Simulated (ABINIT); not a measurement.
Geometry relaxation of Pt (part 3 of 3)

Continued. System: Pt (P6₃/mmc, 2 atoms in the cell). Method: Kohn-Sham DFT of a periodic cell, LDA, JTH PAW LDA v2.0, no spin polarisation (ABINIT 10.8.3); cutoff 435.38 eV, 11×11×6 k-mesh, fermi-dirac of 0.05 eV. The structure derives from a Materials Project entry.

Geometry of the input (Å; fractional positions):
```
2.7607  0.0000  0.0000
-1.3803  2.3908  0.0000
0.0000  0.0000  4.7921
Pt 0.3333  0.6667  0.2500
Pt 0.6667  0.3333  0.7500
```

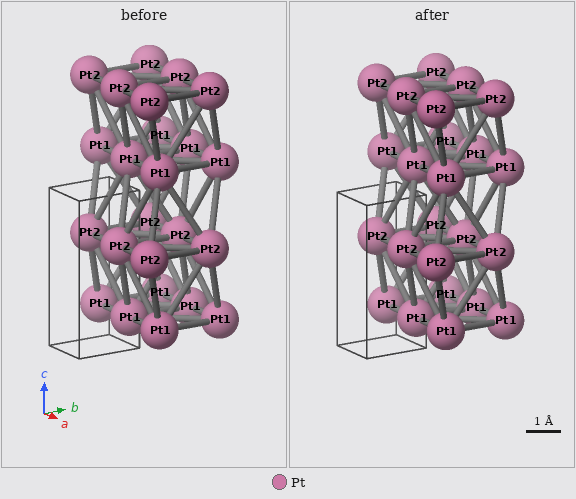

*Before (left) and after (right) the relaxation, at one scale (ball-and-stick view of the cell of the calculation, repeated 3 × 2 × 2, seen slightly off an axis).*

The atoms keep their places relative to the cell (all moves are under 0.005 Å). Cell: a = b 2.761 → 2.719 Å (−1.5 %), c 4.792 → 4.652 Å (−2.9 %). Volume −5.8 %. Among the contacts that change: Pt1–Pt2 2.878 → 2.806 Å, Pt1–Pt1 2.761 → 2.719 Å. The space group stays P6_3/mmc (No. 194). The energy falls by 46.8 meV per atom in 4 geometry steps. All forces vanish by symmetry, so only the cell relaxes. (Atoms are counted from 1 in the order of the input.)

Command: `abinit run.abi > log 2>&1`.
